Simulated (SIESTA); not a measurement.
## Fe: 7 runs along one coordinate

System: Fe (1 atom in the cell).
Method: Kohn-Sham DFT of a periodic cell, PBE, PseudoDojo 0.4 standard, converted to PSML, spin-polarised (SIESTA 5.4.2).

The 7 runs differ only in the geometry, by an even scaling of the cell at fixed fractional positions. The structure derives from an entry of the Crystallography Open Database.

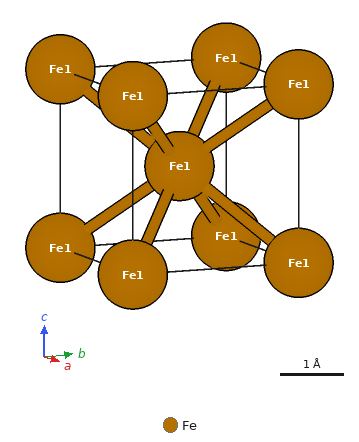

Figure 1. The structure of run 4 (ball-and-stick view of the cell 2 times as large as that of the calculation, set on its symmetry axes, seen slightly off an axis; atoms are numbered from 1 in the order of the input). An atom can appear more than once, as a periodic image.

**Input of run 4**
```
SystemName                      Fe
SystemLabel                     Fe
NumberOfSpecies                 1
NumberOfAtoms                   1
%block ChemicalSpeciesLabel
  1  26 Fe
%endblock ChemicalSpeciesLabel

LatticeConstant                 1.0 Ang
%block LatticeVectors
    -1.4430000000     1.4430000000     1.4430000000
     1.4430000000    -1.4430000000     1.4430000000
     1.4430000000     1.4430000000    -1.4430000000
%endblock LatticeVectors
AtomicCoordinatesFormat         Fractional
%block AtomicCoordinatesAndAtomicSpecies
     0.0000000000     0.0000000000     0.0000000000  1  Fe
%endblock AtomicCoordinatesAndAtomicSpecies

%block kgrid.MonkhorstPack
   13   0   0  0.0
    0  13   0  0.0
    0   0  13  0.0
%endblock kgrid.MonkhorstPack
XC.Functional                   GGA
XC.Authors                      PBE
PAO.BasisSize                   DZP
PAO.EnergyShift                 0.003 Ry
Mesh.Cutoff                     800 Ry
Spin                            polarized
%block DM.InitSpin
    1   3.000
%endblock DM.InitSpin
OccupationFunction              FD
ElectronicTemperature           0.05 eV
MaxSCFIterations                200
SCF.MustConverge                false
SCF.Mixer.Method                Pulay
SCF.Mixer.Weight                0.1
SCF.Mixer.History               10
SCF.DM.Tolerance                5.0e-05
SCF.H.Tolerance                 1.0e-03 eV
WriteForces                     true
Charge.Mulliken                 end
%block PAO.Basis
  Fe 5
  n=3 0 2
    2.625 0.000
  n=4 0 2
    7.565 0.000
  n=3 1 2
    2.937 0.000
  n=4 1 1
    7.565
  n=3 2 2
    4.859 0.000
%endblock PAO.Basis
```

Command:
```bash
siesta Fe.fdf > Fe.out 2>&1
```

Run 6 differs from it as follows:
```diff
-    -1.4430000000     1.4430000000     1.4430000000
-     1.4430000000    -1.4430000000     1.4430000000
-     1.4430000000     1.4430000000    -1.4430000000
+    -1.4619890197     1.4619890197     1.4619890197
+     1.4619890197    -1.4619890197     1.4619890197
+     1.4619890197     1.4619890197    -1.4619890197
```

**Results, with one run withheld**

```tsv
run	volume per atom (Å³)	free energy per atom, from the lowest run given (meV)	pressure (GPa)
1	11.298	0.00	0.63
2	11.538	0.85	−1.68
3	11.778	6.14	−5.23
4	12.019	15.56	−6.80
5	12.259	25.77	−7.26
6	12.499	?	?
7	12.740	55.02	−11.56
```

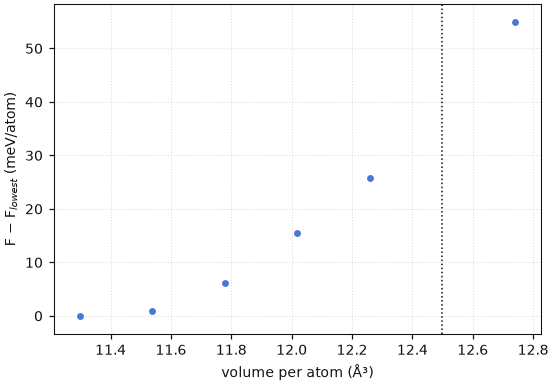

Figure 2. Free energy per atom of the runs given; the dotted line marks run 6.

What should run 6 give?

A cubic polynomial in V^(−2/3) (the Birch–Murnaghan form), fitted to the 6 runs given, misses them by at most 0.65 meV per atom. With x = V^(−2/3) − 0.19160 Å⁻², it reads F = 11.138 − 3473.1 x + 2.4546e+05 x² + 3.0563e+06 x³ (meV per atom). At run 6 it gives 39.71 meV per atom, and the run itself gives 39.04. The slope of the fit gives a pressure −dF/dV of −9.62 GPa there, and the run prints −10.05 GPa. The two needn't agree exactly: the fit is approximate, and the printed stress carries an error of its own. The fit has its minimum at 11.356 Å³ per atom, where V d²F/dV² gives 149 GPa: the bulk modulus at this level, since symmetry fixes the shape and the positions. The fit misses that run by 0.67 meV per atom.

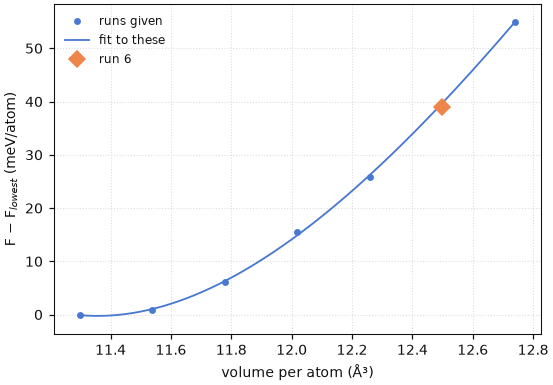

Figure 3. The fit and the withheld run.

**Some lines of the output (run 6)**
```
[...]
outcell: Cell volume (Ang**3)        :     12.4995
stepf: Fermi-Dirac step function
siesta: Etot    =     -3409.108813
siesta: FreeEng =     -3409.116918
        iscf     Eharris(eV)        E_KS(eV)     FreeEng(eV)     dDmax    Ef(eV) dHmax(eV)
siesta: E_KS(eV) =            -3410.2965
siesta: E_KS - E_eggbox =     -3410.2965
siesta: Etot    =     -3410.296526
siesta: FreeEng =     -3410.304792
siesta:         Fermi =      -6.004817
siesta: Cell volume =         12.499491 Ang**3
    Orbital volume contribution        =           0.922231 eV
```

Notes: Points of doubt noted for this run: mulliken charges of long orbitals. With a small basis of atomic orbitals these values can differ much from converged plane-wave results.

Time and hardware: 7 timed runs behind this (PBE single point) needed 63 to 96 s of wall time each (median 88 s), on one thread of Arm Neoverse V1. Launch command of the longest: `siesta < Fe.fdf > Fe.out 2>&1`. The hosts were shared, so the times are rough.
